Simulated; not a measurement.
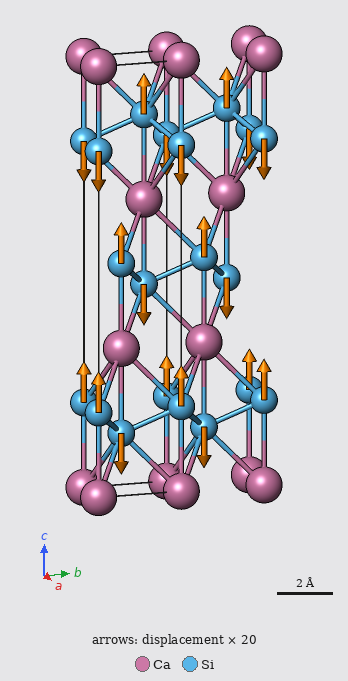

A symmetric starting cell of CaSi$_{2}$. The orange arrows show how the atoms are displaced (without the part that the change of the cell carries along), magnified 20 times. Besides, the cell is strained by +4.3 % along c and +2.8 % across it (volume +10.3 %). Style: ball-and-stick. Shown: the conventional cell (3 times the calculation's cell), repeated 1 × 2 × 1 with one cell outlined, from a free direction. Lengths and directions refer to the drawn axes.

Level of theory: DFT PBE, scalar-relativistic, plane waves, PAW. (plane-wave cutoff 420 eV; k-point mesh 15 × 15 × 15; occupations gaussian; smearing width 0.1 eV; no spin polarisation)

> Describe the displacements and the computed response.

The Si atoms are displaced by 0.08 Å relative to the cell. No relaxation follows. The starting cell wasn't computed here and needn't be at equilibrium, so the pressure needn't be due to the change alone. Some distances before and after: Ca–Si 3.117 → 3.329 Å, Si–Si 2.413 → 2.553 Å, Ca–Si 3.096 → 3.153 Å. The space group stays R-3m (No. 166). The pressure is −5.6 GPa (not all of it need come from the change, since the unchanged cell can be under pressure at this level too). The principal stresses (compression positive) are −7.9 GPa along c and −4.4 GPa across it. The largest forces, 1.2 eV/Å, act on 2 Si atoms of the calculation's cell. The forces point straight back along the displacements (cosine −1.00).

Cost: the PBE single point behind this (3 atoms in its input) took 34 s (wall time) on one thread (processor not recorded). The command was `dft run input.yaml --threads 1 --pin off --max-ram 1331MiB --backend cpu --events-out ev --progress --plain --runs-dir out`. The program was a development build.
